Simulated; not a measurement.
# CuI: what the fields show

```xyz
4
Lattice="3.8856 0.0000 0.0000 0.0000 3.8856 0.0000 0.0000 0.0000 6.0804" Properties=species:S:1:pos:R:3 pbc="T T T"
Cu    1.9428    1.9428    0.0000
Cu    0.0000    0.0000    0.0000
I     1.9428    0.0000    1.7372
I     0.0000    1.9428    4.3432
```

Space group P4/nmm; a cell that goes back to a database of computed crystals (as listed there, or changed since), not necessarily the ambient phase; started from the database structure prototype, which need not be the ambient phase; changed on purpose from its base cell (hydrostatic strain -4.2%); computed pressure about 7 GPa in this cell; computed without spin polarisation.

The calculation used an electronic-structure code, DFT, PBE, plane waves, PAW.

Core electrons are frozen (PAW), and the valence fields are smoothed inside the atomic spheres.

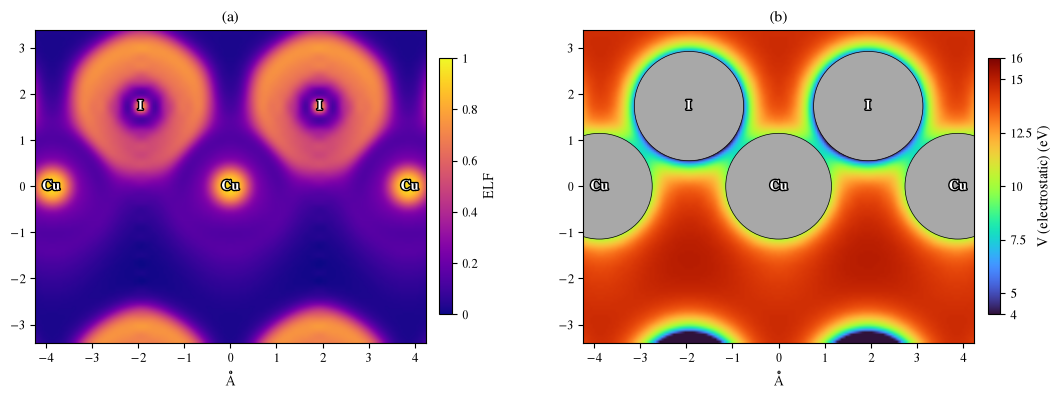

Figure 1. (a) electron localisation function; (b) electrostatic potential energy of an electron on the (100) plane of the conventional cell. Grey discs cover the atomic cores in the potential map.

Question: Describe what can be read from this map.

Answer: The section cuts through Cu and I sites. Cu–I (2.61 Å): the ELF is about 0.50 at the midpoint. The features right at Cu lie inside the PAW spheres, where the map follows smoothed inner orbitals and isn't to be read closely. Outside the cores the potential energy rises away from the atoms and is highest about 2.5 Å from the nearest atoms; its zero is arbitrary.

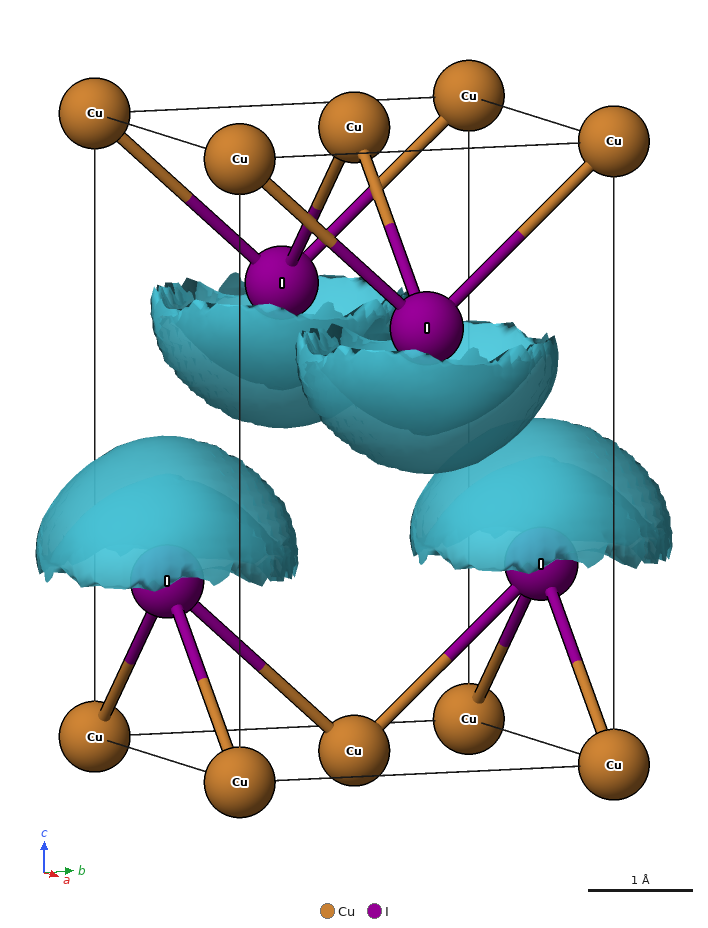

Figure 2. Isosurface of the electron localisation function at 0.7 (cyan), seen slightly off an axis. Core shells and regions of very low density are left out. Sticks mark near contacts.

Question: Where are the electrons localised?

Answer: The ELF exceeds this value in two regions wrapped around I (the valence shell of each), counted in one cell of 4 atoms. Any copies at cell faces, edges or corners count once.

Question: Metal or insulator at this level of theory?

Answer: It is gapped, with a Kohn–Sham gap of 1.6 eV on the k-point mesh (the band edges may lie off the mesh, which would make the gap smaller).

Time and hardware: the PBE single point behind this (4 atoms in its input) took 2.8 s (wall time) on 4 threads of Intel Xeon Platinum 8259CL (Skylake/Cascade Lake), with a peak memory of 0.52 GiB. Command: `dft run input.yaml --threads 4 --pin off --max-ram 4608MiB --backend cpu --events-out ev --progress --plain --runs-dir out`. The host was shared, and the program was a development build.
